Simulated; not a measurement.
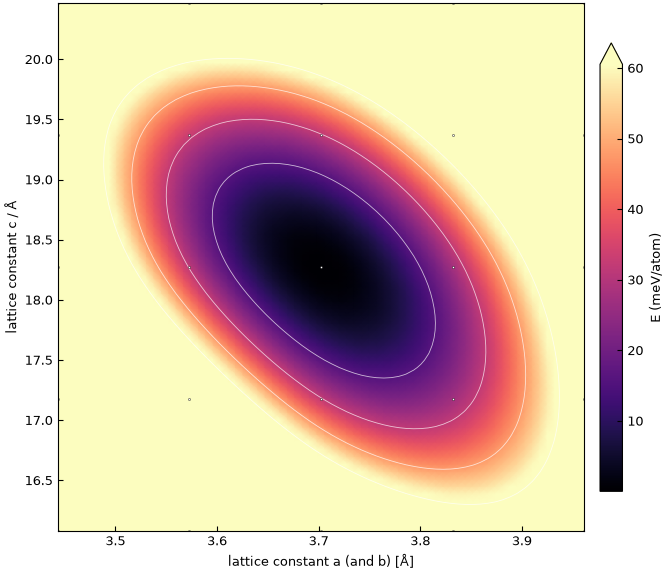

BaSrO2 (R-3m, No. 166; 4 atoms in the cell). The energy is mapped over the lattice constants a and c of the conventional cell. The first coordinate is: lattice constant a (and b); the second: lattice constant c. Nothing is relaxed (fractional coordinates fixed). Grid: 5 × 5 points. Points are written as (first, second). All energies are given in meV/atom relative to the lowest grid point. The calculation used DFT LDA, scalar-relativistic, plane waves, PAW. Settings: cutoff 520 eV, k-mesh 9×9×9, gaussian smearing 0.05 eV, no spin polarisation.

Drawn: a smooth colour map with a few white contour lines, dots at the grid points, one colour for all values above the top of the scale. Between grid points the surface is interpolated.

> Where is the minimum, and how stiff is the well along each coordinate?

The interpolated minimum is at lattice constant a (and b) ≈ 3.702 Å, lattice constant c ≈ 18.27 Å. The curvatures there are about 14 eV/Å² and 0.21 eV/Å², with a cross term of about 0.88 eV/Å² (per cell of 4 atoms). Round the minimum the valley is somewhat tilted: raising lattice constant a (and b) shifts the best value of lattice constant c downwards (coupling k₁₂/√(k₁₁k₂₂) about 0.5).

Cost: the run behind this (4 atoms in its input) took 8 min (wall time) on one thread of Arm Neoverse N1. Launch command: `dft run input.yaml --threads 1 --pin off --max-ram 2048MiB --backend cpu --events-out ev --progress --plain --runs-dir out`. The host was shared, and the program was a development build.
